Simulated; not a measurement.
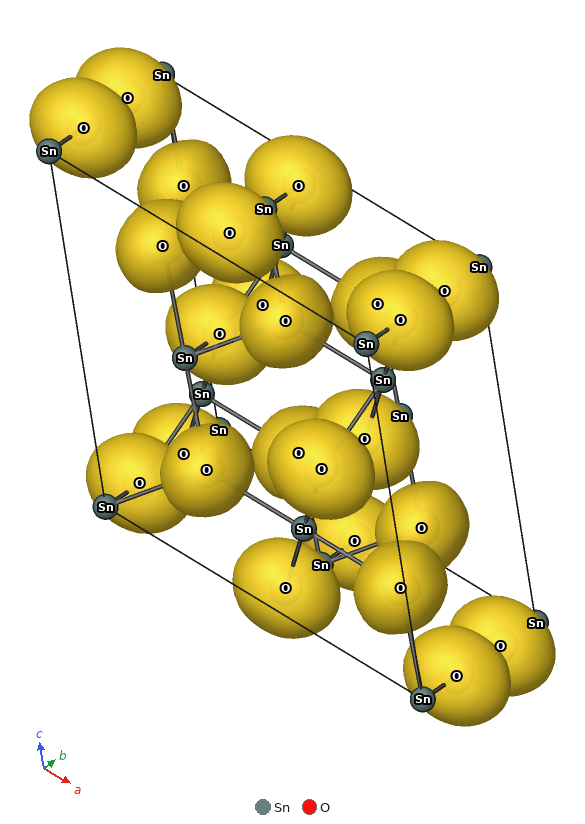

SnO2. Isosurface of the ELF at 0.65 (yellow), seen slightly off an axis. Only the valence region is drawn (cores and ρ < 0.01 e/Å³ removed). Sticks mark near contacts.

Space group P4₂/mnm; a structure from a database of computed crystals, not necessarily the ambient phase.

Level of theory: DFT PBE, scalar-relativistic, plane waves, PAW.

In a PAW calculation such maps are meaningful between the atoms, not at the nuclei.

```cif
data_structure
_symmetry_space_group_name_H-M 'P 1'
_symmetry_Int_Tables_number 1
_cell_length_a 6.8267
_cell_length_b 6.8267
_cell_length_c 8.0774
_cell_angle_alpha 114.998
_cell_angle_beta 114.998
_cell_angle_gamma 90.000
_cell_volume 301.82
loop_
_atom_site_label
_atom_site_type_symbol
_atom_site_fract_x
_atom_site_fract_y
_atom_site_fract_z
_atom_site_occupancy
Sn1 Sn 0.62500 0.12500 0.25000 1
Sn2 Sn 0.87500 0.37500 0.75000 1
Sn3 Sn 0.12500 0.62500 0.25000 1
Sn4 Sn 0.37500 0.87500 0.75000 1
Sn5 Sn 0.00000 0.00000 0.00000 1
Sn6 Sn 0.25000 0.25000 0.50000 1
Sn7 Sn 0.50000 0.50000 0.00000 1
Sn8 Sn 0.75000 0.75000 0.50000 1
O1 O 0.93158 0.12500 0.25000 1
O2 O 0.18158 0.37500 0.75000 1
O3 O 0.43158 0.62500 0.25000 1
O4 O 0.68158 0.87500 0.75000 1
O5 O 0.31842 0.12500 0.25000 1
O6 O 0.56842 0.37500 0.75000 1
O7 O 0.81842 0.62500 0.25000 1
O8 O 0.06842 0.87500 0.75000 1
O9 O 0.50000 0.19342 0.00000 1
O10 O 0.75000 0.44342 0.50000 1
O11 O 0.00000 0.69342 0.00000 1
O12 O 0.25000 0.94342 0.50000 1
O13 O 0.50000 0.80658 0.00000 1
O14 O 0.75000 0.05658 0.50000 1
O15 O 0.00000 0.30658 0.00000 1
O16 O 0.25000 0.55658 0.50000 1
```

Q: What do the ELF domains correspond to?

A: At this value the surface marks out 16 regions wrapped around O (the valence shell of each), counted in one cell of 24 atoms. Regions shared between cells count once. Profiles from the grid: Sn–O (2.09 Å): the ELF peaks at about 0.80 in the valence shell of O, 0.6 Å from its nucleus, and is about 0.25 at the midpoint; no localised pair shows between them.

Timing: the PBE single point behind this (24 atoms in its input) took 3.2 s of wall time on 8 threads of Arm Neoverse V2, with a peak memory of 1.3 GiB. Command: `dft run input.yaml --threads 8 --pin off --max-ram 16384MiB --backend cpu --events-out ev --progress --plain --runs-dir out`. The host was shared, so the time is rough. The program was a development build.
